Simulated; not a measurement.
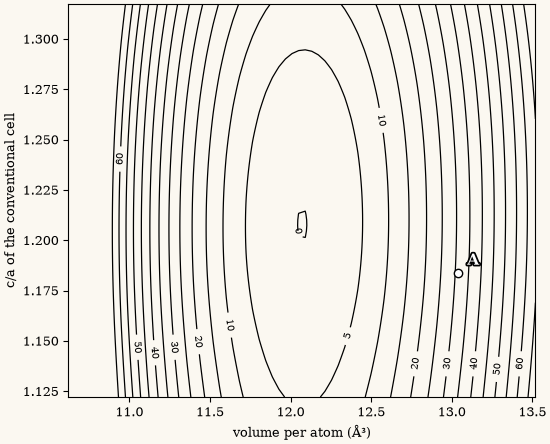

ZnNi (P4/mmm, No. 123; 2 atoms in the cell). The energy is mapped over volume and the cell's shape. First axis: volume per atom. Second axis: c/a of the conventional cell. Nothing is relaxed (symmetry fixes all fractional coordinates). The scan uses a 7 × 7 grid. Points are written as (first, second). All energies are given in meV/atom relative to the lowest grid point. The runs have no spin polarisation; a magnetic state may lie lower. Theory: DFT PBE, scalar-relativistic, plane waves, PAW. Settings: cutoff 520 eV, k-mesh 18×18×16 in the order of the run's cell vectors, gaussian smearing 0.15 eV, no spin polarisation.

In the figure: contour lines labelled in meV/atom (none above 65), the point A. Between grid points the surface is interpolated.

> Which way does the force act at A, and how strong is it?

A, at (13.04 Å³, 1.184), is not a stationary point. The computed force is 59 meV/atom for each Å³ towards smaller values of volume per atom and 36 meV/atom for each unit towards larger values of c/a of the conventional cell.

Run time: the run behind this (2 atoms in its input) took 13 min on 2 threads of Intel Xeon Platinum 8488C (Sapphire Rapids). Launch command: `dft run input.yaml --threads 2 --pin off --max-ram 4096MiB --backend cpu --events-out ev --progress --plain --runs-dir out`. The host was shared, and the program was a development build.
